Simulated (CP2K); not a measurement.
## ZnCdSeS: 6 runs along one coordinate

System: ZnCdSeS (4 atoms in the cell).
Method: Kohn-Sham DFT of a periodic cell, PBE, GTH-PBE with UZH-TZVP basis, no spin polarisation (CP2K 2026.2).

The 6 runs differ only in the geometry, by an even scaling of the cell at fixed fractional positions. The structure derives from a Materials Project entry.

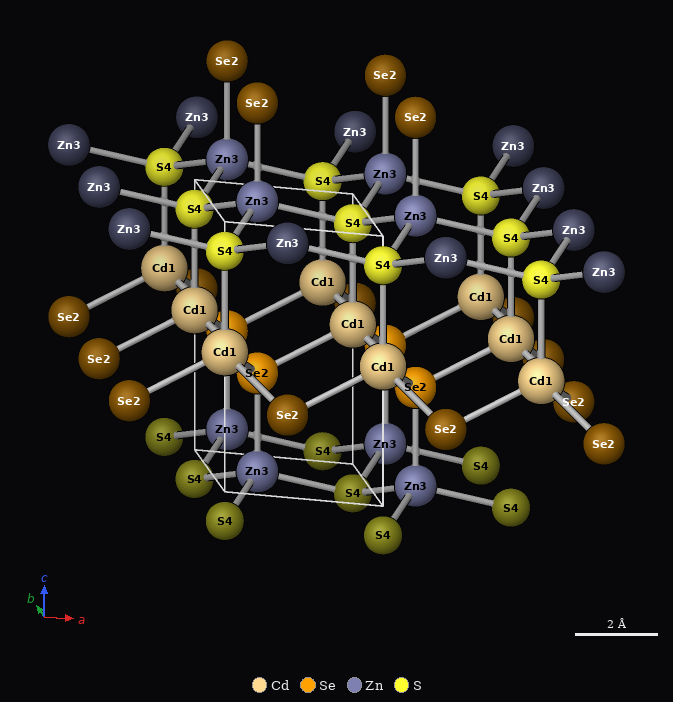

Figure 1. The structure of run 4 (ball-and-stick view of the cell of the calculation, repeated 2 × 2 × 1, seen slightly off an axis; neighbours outside the cell are drawn fainter; atoms are numbered from 1 in the order of the input). An atom can appear more than once, as a periodic image.

### Input of run 4
```
&GLOBAL
  PROJECT zncdses_eos
  RUN_TYPE ENERGY_FORCE
  PRINT_LEVEL LOW
&END GLOBAL
&FORCE_EVAL
  METHOD QS
  STRESS_TENSOR ANALYTICAL
  &DFT
    BASIS_SET_FILE_NAME BASIS_MOLOPT_UZH
    POTENTIAL_FILE_NAME POTENTIAL_UZH
    WFN_RESTART_FILE_NAME previous-RESTART.kp
    &MGRID
      CUTOFF 450
      REL_CUTOFF 60
      NGRIDS 5
    &END MGRID
    &QS
      METHOD GPW
      EPS_DEFAULT 1.0E-10
    &END QS
    &KPOINTS
      SCHEME MONKHORST-PACK 8 8 4
      GAMMA_CENTERED T
      SYMMETRY T
      SYMMETRY_BACKEND SPGLIB
    &END KPOINTS
    &SCF
      SCF_GUESS RESTART
      EPS_SCF 1.0E-6
      MAX_SCF 100
      ADDED_MOS 14
      CHOLESKY OFF
      EPS_EIGVAL 1.0E-7
      &DIAGONALIZATION ON
        ALGORITHM STANDARD
      &END DIAGONALIZATION
      &MIXING ON
        METHOD BROYDEN_MIXING
        ALPHA 0.4
        BETA 1.5
        NBUFFER 8
      &END MIXING
      &SMEAR ON
        METHOD FERMI_DIRAC
        ELECTRONIC_TEMPERATURE [K] 580.226
      &END SMEAR
    &END SCF
    &XC
      &XC_FUNCTIONAL
        &GGA_X_PBE
        &END GGA_X_PBE
        &GGA_C_PBE
        &END GGA_C_PBE
      &END XC_FUNCTIONAL
    &END XC
    &PRINT
      &KPOINTS ON
      &END KPOINTS
      &MULLIKEN ON
      &END MULLIKEN
      &MO ON
        ENERGIES T
        OCCUPATION_NUMBERS T
        &EACH
          QS_SCF 0
        &END EACH
        ADD_LAST NUMERIC
      &END MO
    &END PRINT
  &END DFT
  &SUBSYS
    &CELL
      ABC 4.1347258096 4.1347258096 6.8728665363
      ALPHA_BETA_GAMMA 90.0000000000 90.0000000000 120.0000000000
      PERIODIC XYZ
    &END CELL
    &COORD
      Cd  0.0000000000 0.0000000000 3.5530658133
      Se  -0.0000000002 2.3871850593 2.4300050569
      Zn  -0.0000000002 2.3871850593 6.8007220563
      S   0.0000000000 0.0000000000 6.1303357815
    &END COORD
    &KIND Cd
      BASIS_SET TZVP-MOLOPT-PBE-GTH-q12
      POTENTIAL GTH-PBE-q12
    &END KIND
    &KIND Se
      BASIS_SET TZVP-MOLOPT-PBE-GTH-q6
      POTENTIAL GTH-PBE-q6
    &END KIND
    &KIND Zn
      BASIS_SET TZVP-MOLOPT-PBE-GTH-q12
      POTENTIAL GTH-PBE-q12
    &END KIND
    &KIND S
      BASIS_SET TZVP-MOLOPT-PBE-GTH-q6
      POTENTIAL GTH-PBE-q6
    &END KIND
    &PRINT
      &ATOMIC_COORDINATES ON
      &END ATOMIC_COORDINATES
      &CELL ON
      &END CELL
    &END PRINT
  &END SUBSYS
  &PRINT
    &FORCES ON
    &END FORCES
    &STRESS_TENSOR ON
    &END STRESS_TENSOR
  &END PRINT
&END FORCE_EVAL
```

Command:
```bash
OMP_NUM_THREADS=1 mpirun -n 3 cp2k.psmp -i zncdses_eos.inp -o zncdses_eos.out
```

Lattice vectors (Å) and fractional positions of run 4:
```
   4.134726    0.000000    0.000000
  -2.067363    3.580778    0.000000
   0.000000    0.000000    6.872867
Cd  0.000000  0.000000  0.516970
Se  0.333333  0.666667  0.353565
Zn  0.333333  0.666667  0.989503
S   0.000000  0.000000  0.891962
```

Run 2 has the same physical settings and fractional positions; its lattice vectors (Å) are:
```
   4.052009    0.000000    0.000000
  -2.026005    3.509143    0.000000
   0.000000    0.000000    6.735372
```

### Results, with one run withheld

| run | volume per atom (Å³) | free energy per atom, from the lowest run given (meV) | pressure (GPa) | gap on the mesh (eV) |
| --- | --- | --- | --- | --- |
| 1 | 23.444 | 15.62 | 3.92 | 0.72 |
| 2 | 23.943 | ? | ? | ? |
| 3 | 24.442 | 0.12 | 1.16 | 0.60 |
| 4 | 25.439 | 0.00 | −1.04 | 0.49 |
| 5 | 25.938 | 4.71 | −1.97 | 0.44 |
| 6 | 26.437 | 12.15 | −2.80 | 0.39 |

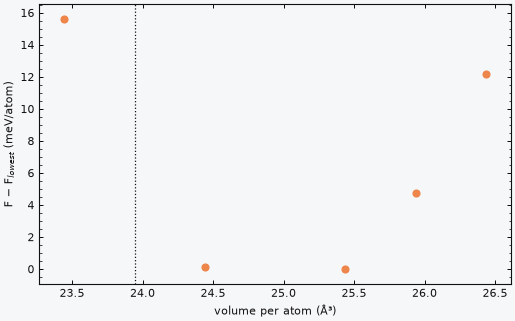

Figure 2. Free energy per atom of the runs given; the dotted line marks run 2.

Fit the runs given and predict run 2.

A cubic polynomial in V^(−2/3) (the Birch–Murnaghan form), fitted to the 5 runs given, misses them by under 0.01 meV per atom. With x = V^(−2/3) − 0.11665 Å⁻², it reads F = −1.4744 − 697.47 x + 6.9764e+05 x² + 1.9351e+06 x³ (meV per atom). At run 2 it gives 5.72 meV per atom, and the run itself gives 5.73. The slope of the fit gives a pressure −dF/dV of 2.46 GPa there, and the run prints 2.46 GPa. The fit has its minimum at 24.940 Å³ per atom, where V d²F/dV² gives 54.9 GPa. Cell shape and fractional positions are held, so this is the stiffness under even scaling; the relaxed bulk modulus wasn't computed. The gap on the mesh goes, without turning, from 0.72 eV in run 1 to 0.39 eV in run 6; run 2 has 0.66 eV. These are gaps of this functional on this mesh, which can miss the band edges; they aren't the measured gap.

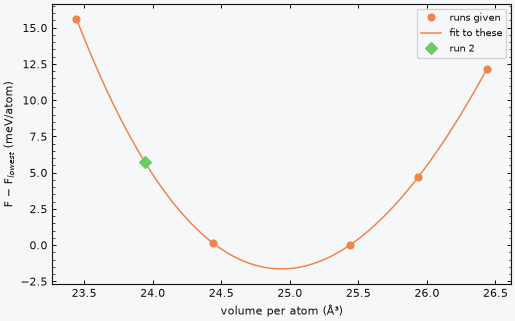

Figure 3. The fit and the withheld run.

### Some lines of the output (run 2)
```
[...]
 CELL| Volume [angstrom^3]:                                            95.770782
 CELL_REF| Volume [angstrom^3]:                                        95.770782
                        Smear method:                                FERMI_DIRAC
  Step     Update method      Time    Convergence         Total energy    Change
  Fermi energy:                                                 0.14020065932005
  Total energy:                                              -126.37077268525204
  Total energy (extrapolated to T->0):                       -126.37077238751107
 MO| E(Fermi):            0.140201 a.u.          3.815054 eV
 MO| Band gap:            0.204157 a.u.          5.555384 eV
 MO| Band gap:            0.212344 a.u.          5.778178 eV
 MO| Band gap:            0.185228 a.u.          5.040305 eV
```

Run times: 6 timed runs behind this (PBE single point; inputs of 4 atoms) took 27 to 34 s of wall time each (median 30 s), on 3 MPI ranks of Intel Xeon 6975P-C (Granite Rapids). The hosts were shared, so the times are rough.
